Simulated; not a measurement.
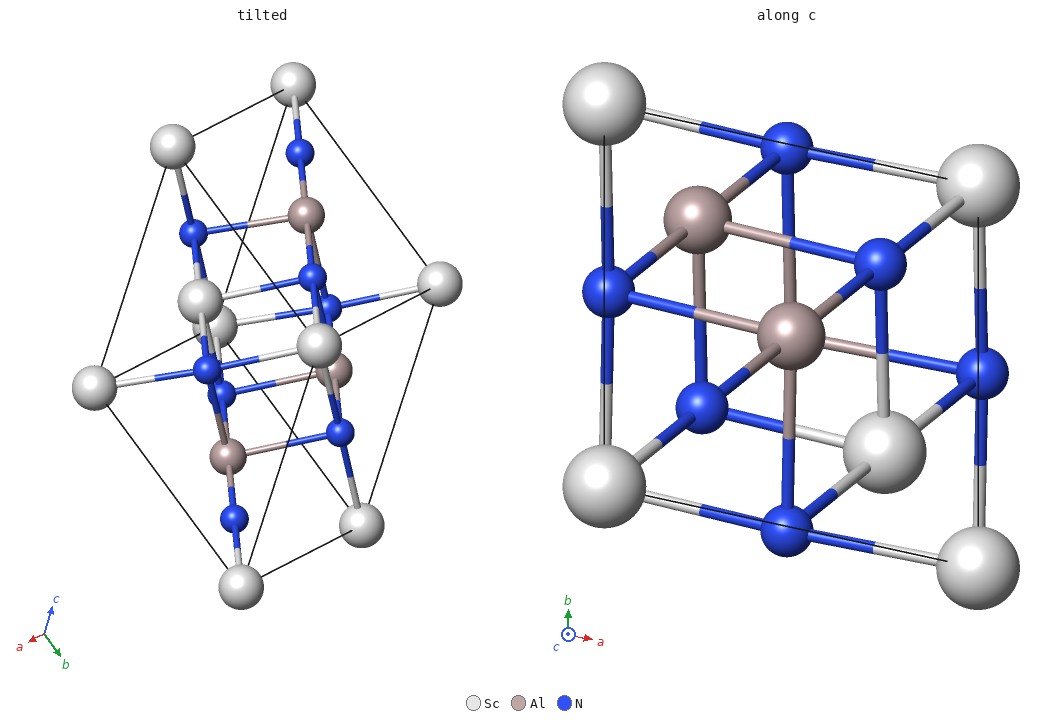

Crystal structure, ball-and-stick style, seen slightly off an axis and along the c axis. The lines enclose the simulation cell; boundary atoms appear with their images.

The input file of the run:
```yaml
crystal:
  lattice:
    - [-2.1748475949, 2.1748475949, 4.1732326356]
    - [2.1748475949, -2.1748475949, 4.1732326356]
    - [2.1748475949, 2.1748475949, -4.1732326356]
  atoms:
    - { symbol: Sc, position: [0.75, 0.25, 0.5] }
    - { symbol: Sc, position: [0.0, 0.0, 0.0] }
    - { symbol: Al, position: [0.25, 0.75, 0.5] }
    - { symbol: Al, position: [0.5, 0.5, 0.0] }
    - { symbol: "N", position: [0.4885064509, 0.9885064509, 0.5] }
    - { symbol: "N", position: [0.2614935491, 0.2614935491, 0.0] }
    - { symbol: "N", position: [0.0114935491, 0.5114935491, 0.5] }
    - { symbol: "N", position: [0.7385064509, 0.7385064509, 0.0] }
basis:
  ecutwfc: 420
kpoints:
  mp_grid: { grid: [8, 8, 8] }
hamiltonian:
  xc: pbesol
scf:
  occupations: { method: gaussian, width: 0.05 }
output:
  forces: true
  stress: true
  eigenvalues: true
  write_density: true
  write_potential: true
  elf: true
  volumetric_format: npy
```
Run as:
```sh
dft run input.yaml --threads 2 --pin off --max-ram 5120MiB --backend cpu --events-out ev --progress --plain --runs-dir out
```

The calculation used DFT PBEsol, scalar-relativistic, plane waves, PAW, with wavefunction cutoff 420 eV, an 8×8×8 k-point grid, Gaussian smearing of 0.05 eV, no spin polarisation.

### Does it come out as a metal, or with a gap?

A semiconductor at this level, with a gap of 0.86 eV on the k-mesh (the true edges may lie between mesh points, so the gap can be somewhat smaller).

### Which way would the volume go on relaxing?

The computed pressure is 0.0 GPa, close to zero.

Origin of the cell: a structure listed in the Materials Project. Earlier steps of the study, as a rule a relaxation of our own, may have changed the cell and positions, so they can lie some per cent off the listed ones. It was the input of a calculation with the program.

The PBEsol single point behind this (8 atoms in its input) took 14 s on 2 threads of Intel Xeon at 2.5 GHz (Skylake/Cascade Lake), with a peak memory of 0.47 GiB. The host was shared, and the program was a development build.
